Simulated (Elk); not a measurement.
## TiC: 7 runs along one coordinate

System: TiC (2 atoms in the cell).
Method: Kohn-Sham DFT of a periodic cell, LDA, APW+lo converged, no spin polarisation (Elk 11.2.3 (patched build)).

The 7 runs differ only in the geometry, by an even scaling of the cell at fixed fractional positions. The structure derives from a Materials Project entry.

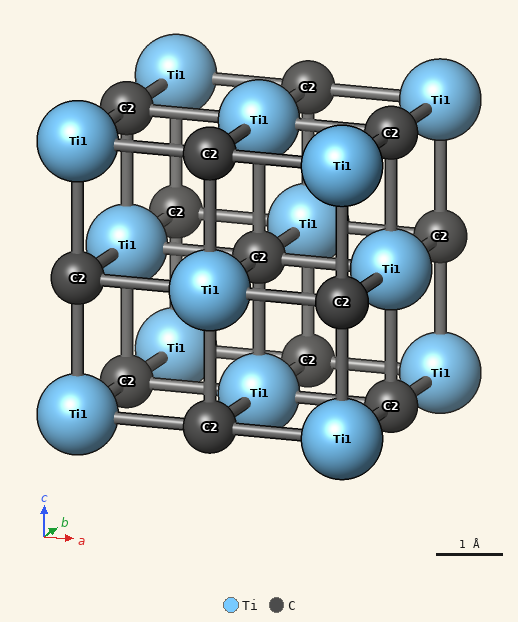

Figure 1. The structure of run 4 (ball-and-stick view of the cell 4 times as large as that of the calculation, set on its symmetry axes, seen slightly off an axis; atoms are numbered from 1 in the order of the input). An atom can appear more than once, as a periodic image.

## Input file (elk.in) of run 4
```
tasks
  0

xctype
  3

rgkmax
  10.0

gmaxvr
  20.0

lmaxapw
  10

lmaxo
  8

nrmtscf
  1.5

nxlo
  2

lorbcnd
  .true.

nempty
  8

epspot
  1e-06

epsengy
  1e-05

maxscl
  120

stype
  3

swidth
  0.001837466

tforce
  .true.

sppath
  './'

avec
  0.00000000000 4.09261547753 4.09261547753
  4.09261547753 0.00000000000 4.09261547753
  4.09261547753 4.09261547753 0.00000000000

atoms
  2
  'Ti.in'
  1
  0.0000000000 0.0000000000 0.0000000000   0.000 0.000 0.000
  'C.in'
  1
  0.5000000000 0.5000000000 0.5000000000   0.000 0.000 0.000

ngridk
  11 11 11
```

## Species file Ti.in of run 4
```
 'Ti'                                       : spsymb
 'titanium'                                 : spname
  -22.0000                                  : spzn
   87256.20317                              : spmass
  0.426401E-06    2.1800    49.1981    500    : rminsp, rmt, rmaxsp, nrmt
   9                                        : nstsp
   1   0   1   2.00000  T                   : nsp, lsp, ksp, occsp, spcore
   2   0   1   2.00000  T
   2   1   1   2.00000  T
   2   1   2   4.00000  T
   3   0   1   2.00000  F
   3   1   1   2.00000  F
   3   1   2   4.00000  F
   3   2   2   2.00000  F
   4   0   1   2.00000  F
   1                                        : apword
    0.1500   0  F                           : apwe0, apwdm, apwve
   0                                        : nlx
   5                                        : nlorb
   0   2                                    : lorbl, lorbord
    0.1500   0  F                           : lorbe0, lorbdm, lorbve
    0.1500   1  F
   1   2                                    : lorbl, lorbord
    0.1500   0  F                           : lorbe0, lorbdm, lorbve
    0.1500   1  F
   2   2                                    : lorbl, lorbord
    0.1500   0  F                           : lorbe0, lorbdm, lorbve
    0.1500   1  F
   0   2                                    : lorbl, lorbord
    0.1500   0  F                           : lorbe0, lorbdm, lorbve
   -2.2872   0  T
   1   2                                    : lorbl, lorbord
    0.1500   0  F                           : lorbe0, lorbdm, lorbve
   -1.4164   0  T
```

## Species file C.in of run 4
```
 'C'                                        : spsymb
 'carbon'                                   : spname
  -6.00000                                  : spzn
   21894.16674                              : spmass
  0.816497E-06    1.6400    39.9481    300    : rminsp, rmt, rmaxsp, nrmt
   4                                        : nstsp
   1   0   1   2.00000  T                   : nsp, lsp, ksp, occsp, spcore
   2   0   1   2.00000  F
   2   1   1   1.00000  F
   2   1   2   1.00000  F
   1                                        : apword
    0.1500   0  F                           : apwe0, apwdm, apwve
   0                                        : nlx
   3                                        : nlorb
   0   2                                    : lorbl, lorbord
    0.1500   0  F                           : lorbe0, lorbdm, lorbve
    0.1500   1  F
   1   2                                    : lorbl, lorbord
    0.1500   0  F                           : lorbe0, lorbdm, lorbve
    0.1500   1  F
   0   2                                    : lorbl, lorbord
    0.1500   0  F                           : lorbe0, lorbdm, lorbve
   -0.5012   0  T
```

Command:
```bash
OMP_NUM_THREADS=2 elk
```

Lattice vectors (Å) and fractional positions of run 4:
```
   0.000000    2.165719    2.165719
   2.165719    0.000000    2.165719
   2.165719    2.165719    0.000000
Ti  0.000000  0.000000  0.000000
C   0.500000  0.500000  0.500000
```

Run 2 differs from it as follows:
```diff
-  0.00000000000 4.09261547753 4.09261547753
-  4.09261547753 0.00000000000 4.09261547753
-  4.09261547753 4.09261547753 0.00000000000
+  0.00000000000 4.03730308256 4.03730308256
+  4.03730308256 0.00000000000 4.03730308256
+  4.03730308256 4.03730308256 0.00000000000
```

## Results, with one run withheld

| run | volume per atom (Å³) | free energy per atom, from the lowest run given (meV) |
| --- | --- | --- |
| 1 | 9.548 | 0.00 |
| 2 | 9.752 | ? |
| 3 | 9.955 | 5.27 |
| 4 | 10.158 | 18.06 |
| 5 | 10.361 | 36.71 |
| 6 | 10.564 | 60.65 |
| 7 | 10.767 | 89.34 |

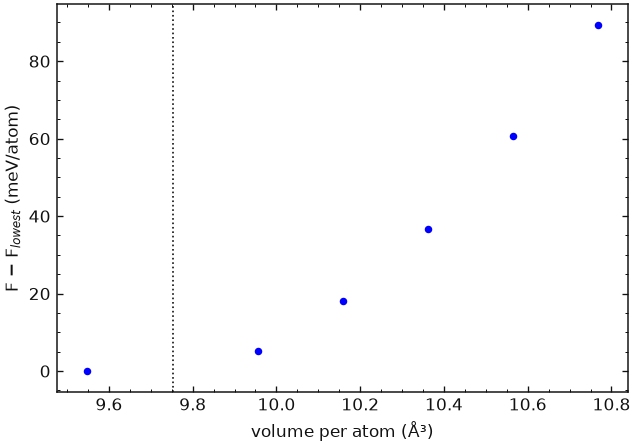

Figure 2. Free energy per atom of the runs given; the dotted line marks run 2.

What should run 2 give?

A cubic polynomial in V^(−2/3) (the Birch–Murnaghan form), fitted to the 6 runs given, misses them by under 0.01 meV per atom. With x = V^(−2/3) − 0.21245 Å⁻², it reads F = 22.481 − 6167.4 x + 3.9581e+05 x² + 42262 x³ (meV per atom). At run 2 it gives −1.00 meV per atom, and the run itself gives −0.99. The fit has its minimum at 9.676 Å³ per atom, where V d²F/dV² gives 283 GPa: the bulk modulus at this level, since symmetry fixes the shape and the positions.

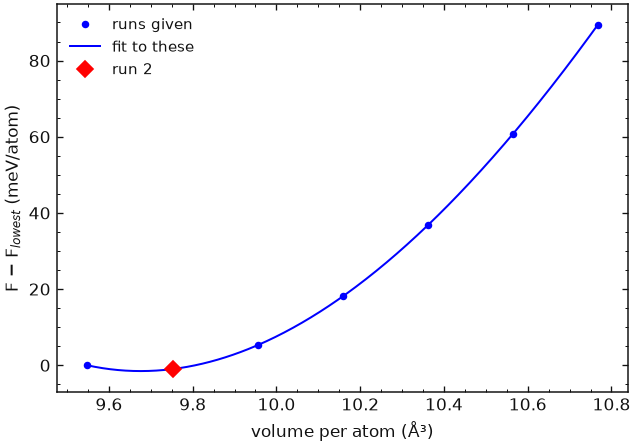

Figure 3. The fit and the withheld run.

## End of the output (run 2)
```
[...]



Charges :
 core                        :    12.00000000
 valence                     :    16.00000000
 interstitial                :    3.062322186
 muffin-tins (core leakage)
  species : 1 (Ti)
   atom 1                    :    20.08886533     ( -0.7324058249E-06)
  species : 2 (C)
   atom 1                    :    4.848812487     (  0.1560021074E-04)
 total in muffin-tins        :    24.93767781
 total calculated charge     :    27.99995571
 total charge                :    28.00000000
 error                       :   0.4429190729E-04

┌──────────────────────────────┐
│ Self-consistent loop stopped │
└──────────────────────────────┘

Wrote STATE.OUT

Forces :
 species :    1 (Ti)
  atom :    1
   Hellmann-Feynman          :     0.00000000   -0.00000000   -0.00000000
   IBS                       :    -0.00000000    0.00000000    0.00000000
   total force               :     0.00000000   -0.00000000    0.00000000
   total magnitude           :     0.00000000
 species :    2 (C)
  atom :    1
   Hellmann-Feynman          :    -0.00000000    0.00000000    0.00000000
   IBS                       :     0.00000000   -0.00000000   -0.00000000
   total force               :    -0.00000000    0.00000000   -0.00000000
   total magnitude           :     0.00000000
```

Time and hardware: 7 timed runs behind this (LDA equation of state; inputs of 2 atoms) took 47 to 56 s of wall time each (median 51 s), on 2 threads of Arm Neoverse V2. The hosts were shared with other jobs, which can slow a run.
